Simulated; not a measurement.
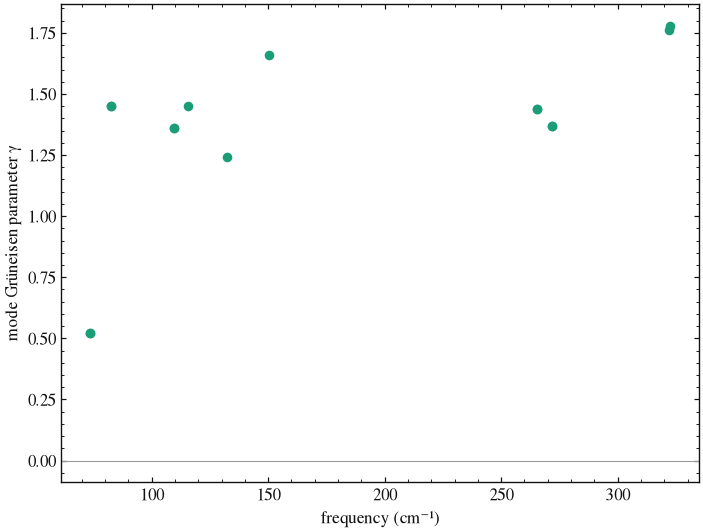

Mode Grüneisen parameters against frequency for Hf₂S, space group P6_3/mmc (No. 194).

They run from 0.52 to 1.78; none is negative, so every mode shown stiffens under compression.

Computed with an electronic-structure code: mode Grüneisen parameters, minus d ln(frequency) over d ln(volume), from cells at 0.98 and 1.02 times the rest volume with shape and atoms relaxed, modes matched by rank; plane waves with PAW datasets, Γ-centred k mesh. Level: PBEsol, no spin polarisation.

| setting | value |
| --- | --- |
| wave cutoff | 420 eV |
| k mesh | 12×12×4 |
| occupations | Fermi–Dirac |
| smearing width | 0.15 eV |
| phonon method | linear response |
| q mesh | 1×1×1 |

Structure:
```xyz
6
Lattice="3.3402 0.0000 0.0000 -1.6701 2.8927 0.0000 0.0000 0.0000 11.7091" Properties=species:S:1:pos:R:3 pbc="T T T"
Hf    1.6701    0.9642   10.5232
Hf    0.0000    1.9284    4.6686
Hf    1.6701    0.9642    7.0405
Hf    0.0000    1.9284    1.1860
S     0.0000    0.0000    8.7819
S     0.0000    0.0000    2.9273
```

Keep in mind: metal sensitive to the k mesh.

Time and hardware: 6 timed runs behind this took 42 s to 8.7 min of wall time each (median 4 min), on 2 threads of Intel Xeon 6975P-C (Granite Rapids) or Intel Xeon Platinum 8259CL (Skylake/Cascade Lake). The hosts were shared, so the times are rough. The program was a development build.
